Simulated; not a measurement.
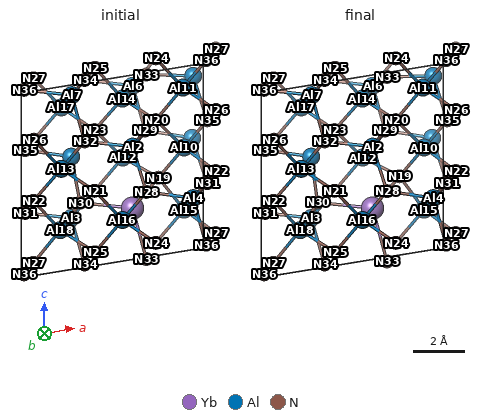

The structure of a defect cell of composition YbAl17N18 (cell charge −1) before (left) and after (right) a relaxation, at one scale.

A ball-and-stick model of the cell of the calculation, seen along the b axis.

These are results of DFT PBE+U, scalar-relativistic, plane waves, PAW, not measurements. Set-up: plane-wave cutoff 420 eV; k-point mesh 2 × 2 × 2; occupations gaussian; smearing width 0.02 eV; mesh shifted by (0.5, 0.5, 0.5); U Yb 6.0 eV; collinear spin; atoms relaxed in a fixed cell; force threshold 0.03 eV/Å; at most 40 steps.

Question: Describe what moved and what it gained.

Answer: The largest moves, 0.10 Å, are those of N atoms. Yb and Al stay in place. The cell stays as it was. Among the contacts that change: N–Yb 2.087 → 2.188 Å, N–Yb 2.140 → 2.239 Å, Al–N 1.862 → 1.837 Å, Al–N 1.876 → 1.855 Å. Among the angles between lasting bonds that change: Yb–N–Al 105.5° → 102.4°, N–Al–N 107.5° → 104.5°, N–Al–N 110.2° → 113.2°. After 3 geometry steps the energy has fallen by 0.414 eV per cell of the calculation. The largest force component goes from 2.1 to 0.017 eV/Å. The program noted that the starting moments weren't kept. Cost: 20 s on 8 threads of Arm Neoverse V2, with other jobs on the host, peak memory 1.2 GiB.

Limits of the set-up: the periodic images lie only 7.4 Å apart, so the values are limited by the cell's size; the cell is charged, on a uniform background, and energies carry no finite-size correction.
